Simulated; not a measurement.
System: CdTe.

Space group P6_3mc. Spin-orbit coupling, left out here, splits and shifts the levels of such heavy elements, by tenths of an eV up to several eV. This isn't the usual form at ambient conditions. The cell comes from a database of computed structures, not from a measurement.

```
Cd Te
1.0
     4.63327    0.00000    0.00000
    -2.31663    4.01253    0.00000
     0.00000    0.00000    7.60243
Cd Te
2 2
Cartesian
  0.0000 2.6750 0.0027
  2.3167 1.3375 3.8040
  0.0000 2.6750 2.8482
  2.3167 1.3375 6.6494
```

These are results of DFT PBE, scalar-relativistic, plane waves, PAW, not measurements.

Question: Which states lie at the band edges, or at the Fermi level if it is a metal?

Answer: It is gapped, with a Kohn–Sham gap of 0.69 eV on the k-point mesh.
- The top of the valence band: Te 5p (95 %) by Löwdin projection on a minimal orbital set; in space Te about 85 % and Cd about 15 %.
- The bottom of the conduction band: Cd 5s (70 %) and Te 5s (30 %) by Löwdin projection on a minimal orbital set; in space Cd about 50 % and Te about 50 %. The two measures disagree here: the projection uses a minimal set of atomic orbitals, while the spatial cells share out diffuse density by volume.

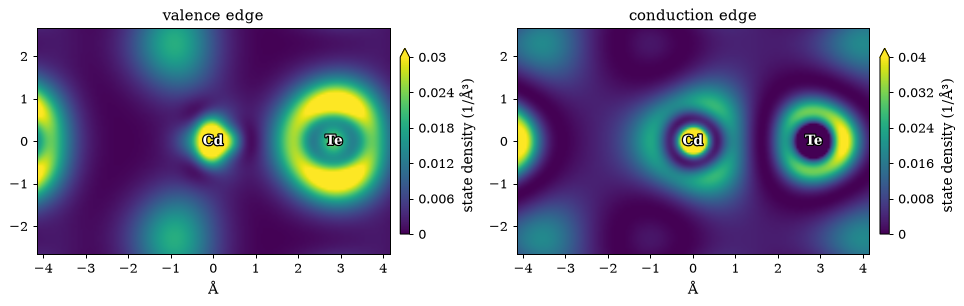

Computed densities of these states (windows −0.6 to 0.0 eV and +0.7 to +1.3 eV about the valence-band maximum) on the (11̄0) plane of the conventional cell.

In a PAW calculation such maps are meaningful between the atoms, not at the nuclei.

Run times: of two timed runs behind this (inputs of 4 atoms), the shorter took 22 s of wall time and the longer 44 s, on 2 threads of Arm Neoverse N1. Launch command: `dft run input.yaml --threads 2 --pin off --max-ram 4096MiB --backend cpu --events-out ev --progress --plain --runs-dir out`. The hosts were shared, and the program was a development build.
